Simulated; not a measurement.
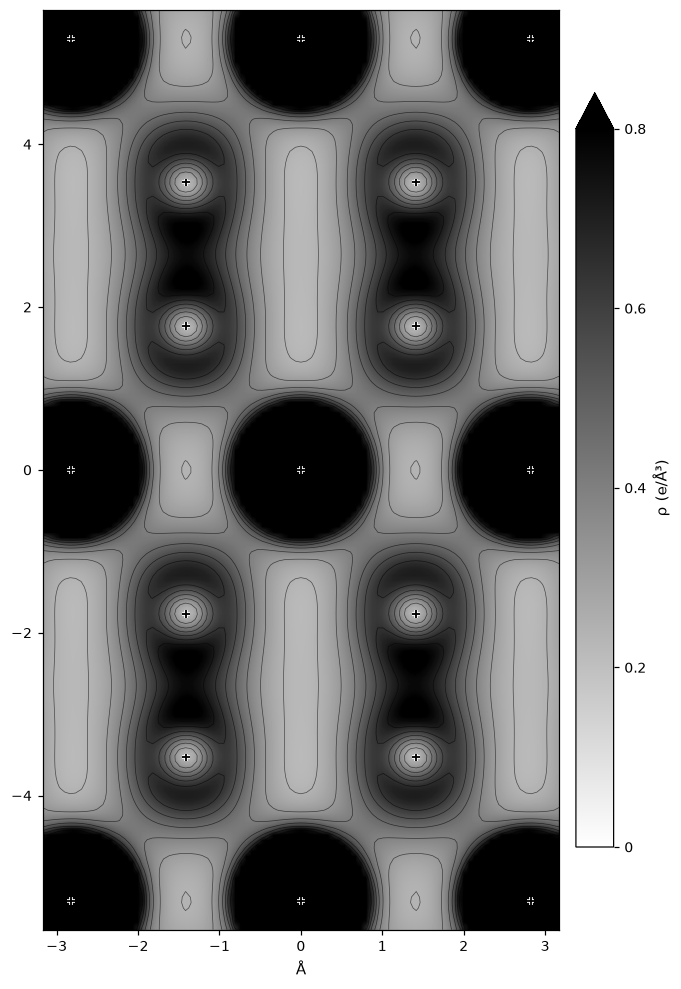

The valence pseudo-density on a plane through atoms (crosses mark nuclei in the plane).

Theory: DFT PBEsol, scalar-relativistic, plane waves, PAW.

Candidates:
A. MnB2, a = 3.06 Å, b = 3.06 Å, c = 2.82 Å, α = 90.00°, β = 90.00°, γ = 120.00°. Space group P6/mmm; changed on purpose from its base cell (biaxial strain in the a-b plane, c and atoms relaxed: +3.0 %); computed pressure about −13 GPa in this cell; spin-polarised.
B. AlGaN2, a = 2.89 Å, b = 2.89 Å, c = 5.50 Å, α = 90.00°, β = 90.00°, γ = 120.00°. Space group P3m1; a structure from a database of computed crystals, not necessarily the ambient phase; changed on purpose from its base cell (strain -0.080 along x and y, +0.080 along z, atoms carried along); not relaxed (largest force 1.8 eV/Å); computed pressure about 30 GPa in this cell.

Question: Which system is this?

Answer: Candidate A: MnB2 on the (110) plane of the conventional cell, which holds Mn and B. B–B (1.77 Å): ρ is about 0.77 e/Å³ halfway. Mn–B (2.26 Å): ρ is about 0.42 e/Å³ halfway.

Wall times: PBEsol single point (4 atoms), 2.6 s; PBEsol cell relaxation (3 atoms), 40 s. They ran on one thread (processor not recorded). The times give a sense of scale, and aren't a controlled comparison. The program was a development build.
